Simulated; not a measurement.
System: C (space group P6_3/mmc).

How it was computed, with an electronic-structure code: plane-wave DFT, no spin polarisation; energies at scaled volumes of the given cell, shape and fractions fixed, counted from the fit's minimum, third-order Birch-Murnaghan fit. All runs: no spin polarisation.

- k mesh: 12×12×7
- occupations: Fermi–Dirac
- smearing width: 0.05 eV

Settings that differ: BPBE: density cutoff 1680 eV, wave cutoff 420 eV, potentials built-in PAW; revPBE + D4: density cutoff 1680 eV, wave cutoff 420 eV, potentials built-in PAW; PBE: density cutoff 4460 eV, wave cutoff 1120 eV, potentials PseudoDojo stringent.

Predict the energy against volume, with one curve for each functional. The cases: BPBE; revPBE + D4; PBE.

The fitted equilibrium volumes, smallest first, are revPBE + D4 5.606, PBE 5.718, BPBE 5.719 Å³/atom. The fitted bulk moduli, smallest first, are BPBE 432.2, PBE 432.9, revPBE + D4 447.7 GPa.

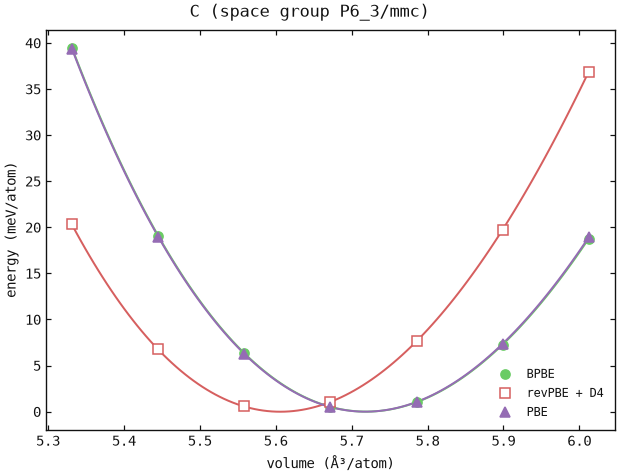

Caveats: the functional was run on potentials made for another functional (BPBE, revPBE + D4); the atomic fractions, and in a volume scan the shape, are frozen while scaling, which makes layered, chain and framework solids too stiff.

Time and hardware: 24 timed runs behind this (inputs of 4 atoms) needed 0.6 to 15 s of wall time each (median 1.4 s), on 2 threads of Intel Xeon at 2.6 GHz (Ice Lake). Among them: BPBE single point (7 runs), 0.6 to 0.99 s each; PBE equation of state, 15 s. Each time covers all that its run computed. The hosts were shared, and the program was a development build.
